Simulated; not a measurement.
MgSe

```
CELL_PARAMETERS angstrom
4.25519 0.00000 0.00000
-2.12759 3.68510 0.00000
0.00000 0.00000 6.56580
ATOMIC_POSITIONS crystal
Mg 0.66667 0.33333 0.49291
Mg 0.33333 0.66667 0.99291
Se 0.66667 0.33333 0.88209
Se 0.33333 0.66667 0.38209
```

Space group P6₃mc; a structure from a database of computed crystals, not necessarily the ambient phase; changed on purpose from its base cell (in-plane strain +0.02, out-of-plane length and atoms relaxed by PAW).

Level of theory: DFT, LDA, PAW with the program's default frozen-core files, scalar-relativistic; relaxation of cell and atoms.

Q: What will maps of the valence pseudo-density and electron localisation function show?

A: Mg–Se (2.56 Å): ρ is about 0.35 e/Å³ halfway; the ELF peaks at about 0.85 in the valence shell of Se, 1.2 Å from its nucleus, and falls to about 0.05 next to Mg: a closed-shell, largely ionic contact.

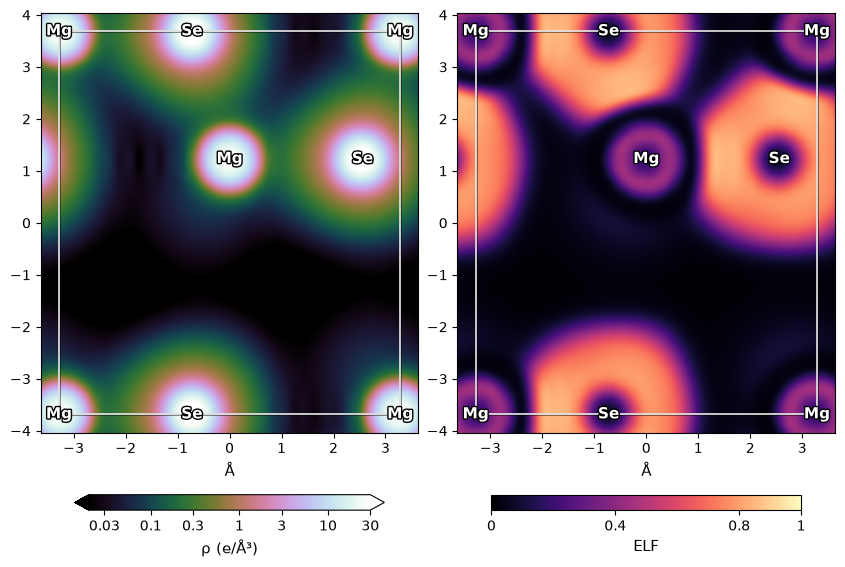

Computed valence pseudo-density and electron localisation function on the (110) plane of the conventional cell, in this order. 

Core electrons are frozen (PAW), and the valence fields are smoothed inside the atomic spheres.

The LDA relaxation behind this (4 atoms in its input) took 23 s on one thread of Arm Neoverse V2, with a peak memory of 0.33 GiB. Command: `dft run input.yaml --threads 1 --pin off --max-ram 3072MiB --backend cpu --events-out ev --progress --plain --runs-dir out`. The host was shared, and the program was a development build.
